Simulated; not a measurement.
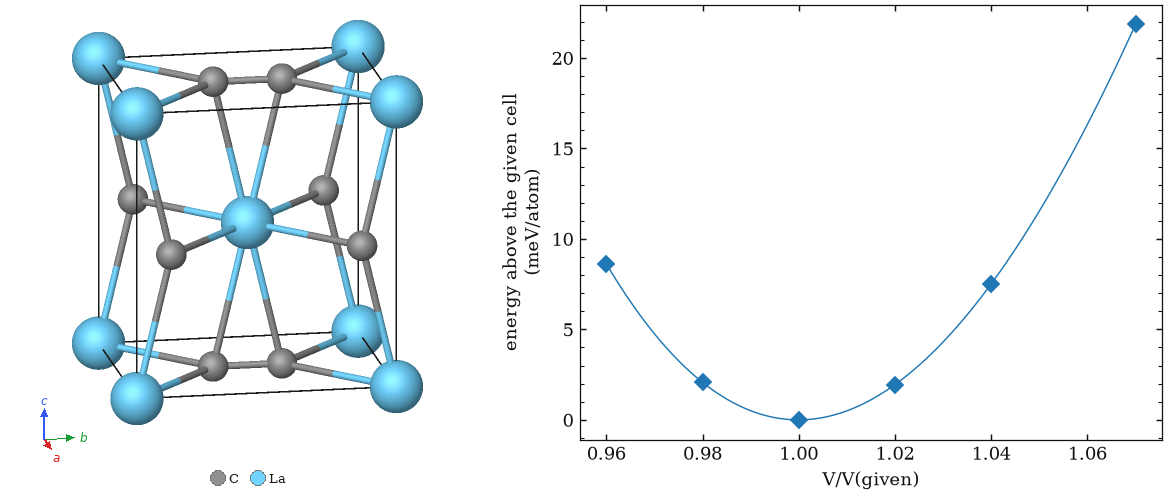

The figure shows the energy above the given cell against V/V(given) for LaC₂, space group Immm (No. 71). The conventional cell is drawn beside the plot.

Starting cell:
```cif
data_structure
_symmetry_space_group_name_H-M 'P 1'
_symmetry_Int_Tables_number 1
_cell_length_a 4.1611
_cell_length_b 4.1611
_cell_length_c 4.1611
_cell_angle_alpha 122.238
_cell_angle_beta 108.565
_cell_angle_gamma 98.522
_cell_volume 53.03
loop_
_atom_site_label
_atom_site_type_symbol
_atom_site_fract_x
_atom_site_fract_y
_atom_site_fract_z
_atom_site_occupancy
C1 C 0.63253 0.50000 0.13253 1
C2 C 0.36747 0.50000 0.86747 1
La1 La 0.00000 0.00000 0.00000 1
```

How it was computed, with an electronic-structure code: plane-wave density functional theory, PAW datasets, Gaussian smearing 0.05 eV: equation of state, the given cell scaled in volume with shape and atoms relaxed at each volume; third-order Birch-Murnaghan fit. Level: r2SCAN, no spin polarisation.

```json
{"setting": "PAW set", "value": "soft_2"}
{"setting": "wave cutoff", "value": "500 eV"}
{"setting": "k mesh", "value": "12×12×12"}
{"setting": "symmetry use", "value": "detected"}
```

V(given) is 17.68 Å³/atom.

From this curve and the settings, what does the calculation give for the pressure at the same points?

The pressure falls from 4.056 GPa at V/V(given) 0.96 to −5.318 GPa at 1.07, and changes sign near 1.00.

| V/V(given) | pressure (GPa) |
| --- | --- |
| 0.96 | 4.056 |
| 0.98 | 1.919 |
| 1.00 | 0.000 |
| 1.02 | −1.730 |
| 1.04 | −3.282 |
| 1.07 | −5.318 |

Wall-clock times with 3 atoms in the input, where recorded: r2SCAN fixed-volume relaxation (5 runs), 52 to 80 s each; r2SCAN single point, 61 s. They ran on 2 threads of Intel Xeon Platinum 8375C (Ice Lake). Launch command: `dft run input.yaml --threads 2 --pin off --max-ram 3072MiB --backend cpu --events-out ev --progress --plain --runs-dir out`. This isn't a like-for-like benchmark. The hosts were shared, and the program was a development build.
